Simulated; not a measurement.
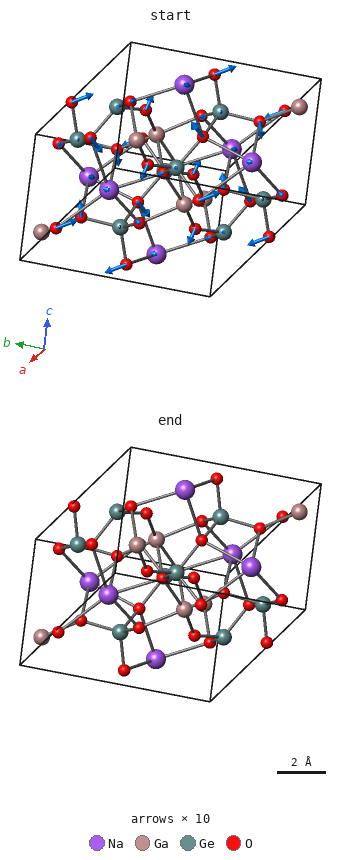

The structure of crystalline NaGaGe2O6 (set up in C2/c) before (top) and after (bottom) a relaxation, at one scale. The blue arrows give the displacements, 10 times their true length.

The picture is a ball-and-stick view of the conventional cell (2 times the calculation's cell), seen from a free direction. Lengths and directions refer to the drawn axes.

All numbers below come from an electronic-structure code, DFT, PBE, plane-wave PAW, default files, scalar-relativistic. Settings: plane-wave cutoff 420 eV; k-point mesh 3 × 3 × 4; occupations fermi dirac; smearing width 0.02 eV; no spin polarisation; atoms relaxed in a fixed cell; force threshold 0.02 eV/Å; at most 60 steps.

> Describe what moved and what it gained.

The largest moves, 0.10 Å, are those of O atoms. Largest moves by element: O 0.10 Å, Na 0.03 Å, Ge 0.01 Å, Ga 0.01 Å. The cell stays as it was. Some distances before and after: Na–O 2.797 → 2.683 Å, Na–O 2.518 → 2.479 Å, Na–O 2.438 → 2.473 Å, Ge–O 1.760 → 1.787 Å. Bond angles that change, for instance: Ga–O–Ge 141.4° → 137.2°, Na–O–Ge 116.9° → 120.9°, Na–O–Ge 103.9° → 100.9°. The space group stays C2/c (No. 15). The energy falls by 0.140 eV per cell of the calculation in 6 accepted moves (7 points after the start). Largest force component: 0.59 eV/Å at the start, 0.016 eV/Å at the end. 1 step only repeated the SCF at the same geometry.

The run behind this (20 atoms in its input) needed 3 min of wall time on one thread of Arm Neoverse V1. Command: `dft run input.yaml --threads 1 --pin off --max-ram 3072MiB --backend cpu --events-out ev --progress --plain --runs-dir out`. The host was shared, and the program was a development build.
